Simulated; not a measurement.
A point defect in Al2O3. A set of calculations on one system.

Supercell: a = 7.11 Å, b = 7.11 Å, c = 7.11 Å, α = 84.82°, β = 84.82°, γ = 84.82°.

All numbers below come from DFT PBE, scalar-relativistic, plane waves, PAW.

Core electrons are frozen (PAW), so the maps are meaningful between the atoms, not at the nuclei.

### 1. The defect

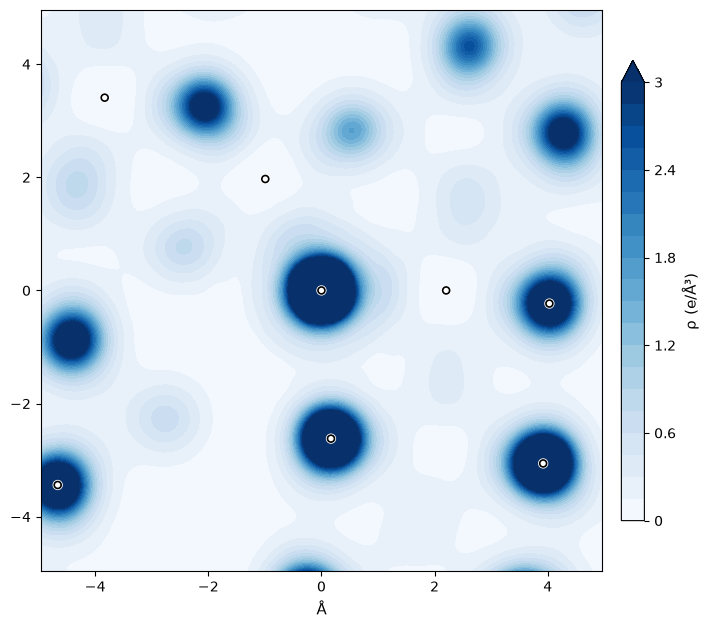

A point defect in Al2O3, in a 40-site supercell (relaxed): valence pseudo-density, on a plane through the defect site (centre) and two of its neighbours; periodic copies of the defect may show near the edges. Circles mark nuclei.

Host space group R-3; k mesh 3×3×3, Gaussian smearing of 0.05 eV; spin-polarised. The host cell comes from a database of computed structures, not from a measurement. Periodic copies of the defect are only 7.1 Å apart, so its states may overlap. The defect started at one place with small seeded moments; other sites and spin states weren't tried.

Which defect is it: interstitial Li, interstitial H or Se on an oxygen site?

Se on an oxygen site: the site holds an atom whose density differs from that of its host twins. Counted by group, the number of valence electrons is unchanged (the map also holds the semicore shells that the PAW files keep).

### 2. States near the Fermi level

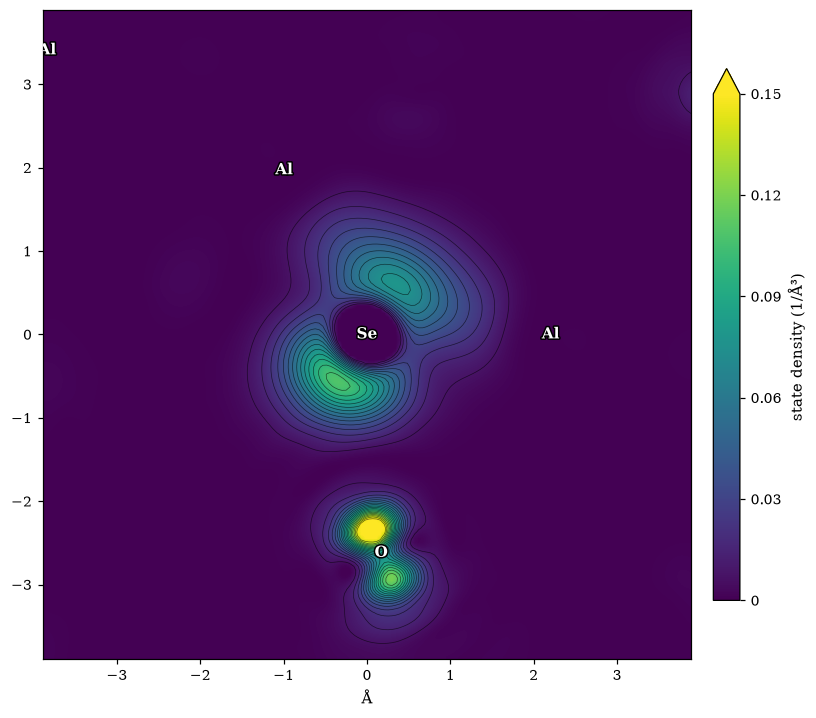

Se on an oxygen site in Al2O3 (40-site supercell, relaxed). Density of the Kohn–Sham states between −2.88 and −2.27 eV from the Fermi level (set midway between the highest filled and lowest empty level), scaled to one electron: a map on a plane through the defect site (centre) and two of its neighbours; periodic copies of the defect may show near the edges.

Is this a localised defect state, and where does it sit?

The summed density of these states is localised: about 90 % of it stands above the even share that like atoms far from the site hold, and about 50 % lies on the four atoms within 2.3 Å of the site, out of 40. The largest shares are on the Se atom at the site (50 %), two O atoms 2.6 Å from the site (15 % together) and one O atom 2.6 Å from the site (under 10 %).
- Shares are sums over atomic cells sized by the Bader volumes.
- Projected on a minimal set of atomic orbitals, a measure other than the cells, its character is Se 4p (50 %) and O 2p (40 %).
- The window holds 4.2 one-electron states a cell.
- The perfect supercell's gap on this k mesh is 6.1 eV (semilocal functionals narrow gaps, and a coarse mesh can miss the band edges).

### 3. Another window

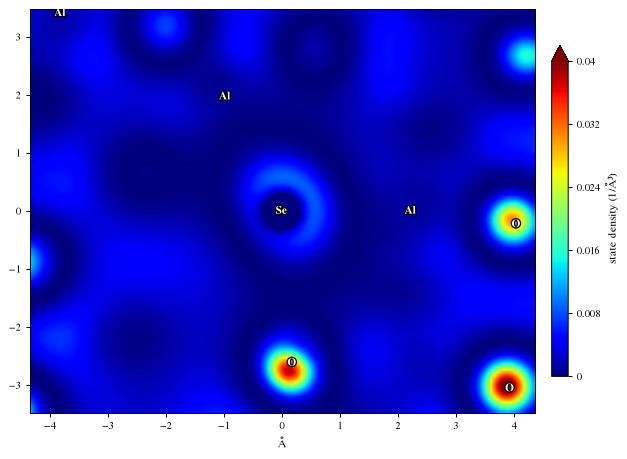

Se on an oxygen site in Al2O3 (40-site supercell, relaxed). Density of the Kohn–Sham states between +2.27 and +2.88 eV from the Fermi level (set midway between the highest filled and lowest empty level), scaled to one electron: a map on a plane through the defect site (centre) and two of its neighbours; periodic copies of the defect may show near the edges.

Is this a localised defect state, and where does it sit?

The state is spread over much of the cell: under 10 % lies on the four atoms within 2.3 Å of the site, out of 40.
- Shares are sums over atomic cells sized by the Bader volumes.
- Projected on a minimal set of atomic orbitals, a measure other than the cells, its character is Al 3s (55 %) and O 2s (40 %).
- The window holds 0.1 one-electron states a cell.
- The perfect supercell's gap on this k mesh is 6.1 eV (semilocal functionals narrow gaps, and a coarse mesh can miss the band edges).

### 4. Changing the charge

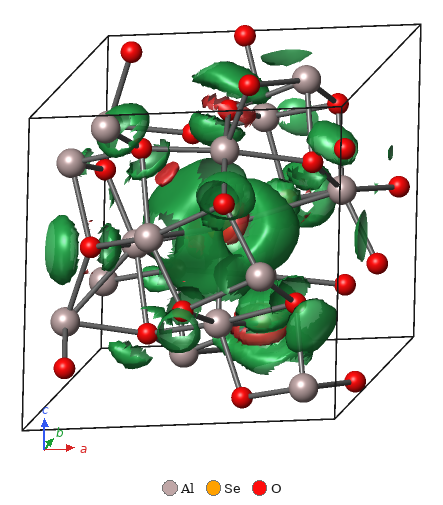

Se on an oxygen site in Al2O3 (40-site supercell, charge +1 at the neutral defect's positions). Change of density from the neutral defect, for each electron removed, positive where density is lost: green surfaces at +0.008 and red ones at −0.008 1/Å³, in the supercell (defect at the centre) seen slightly off an axis (the regions close to the nuclei are left out). Cores are masked to 0.8 Å (Al), 0.8 Å (Se) and 0.6 Å (O).

Host space group R-3; k mesh 3×3×3, Gaussian smearing of 0.05 eV; spin-polarised; the charge is compensated by a uniform background, with no correction for the cell's size. The Se atom has relaxed 0.6 Å away from where it was put; distances are from its end position. The host cell comes from a database of computed structures, not from a measurement. Periodic copies of the defect are only 7.1 Å apart, so its states may overlap. The defect started at one place with small seeded moments; other sites and spin states weren't tried.

Where does the charge come from or go?

The map is the change of the whole density, so it holds the host's screening as well as the carrier: about 50 % of it stands above the even share that like atoms far from the site hold, and about 30 % lies on the four atoms within 2.3 Å of the site, out of 40. The largest shares are on the Se atom at the site (25 %), one O atom 2.6 Å from the site (10 %) and one O atom 2.7 Å from the site (under 10 %).
Shares are sums over atomic cells sized by the Bader volumes.
The moment goes from 0.0 to 1.0 μB.
The moment changes by about one μB, so the electron removed is of one spin; this alone doesn't say whether it belongs to the defect or to a host band.

Run times: 5.5 min (neutral defect), 12 s (perfect supercell), 98 s (state densities) and 6 min (charged defect), on 4 threads of Arm Neoverse N1 (shared host).
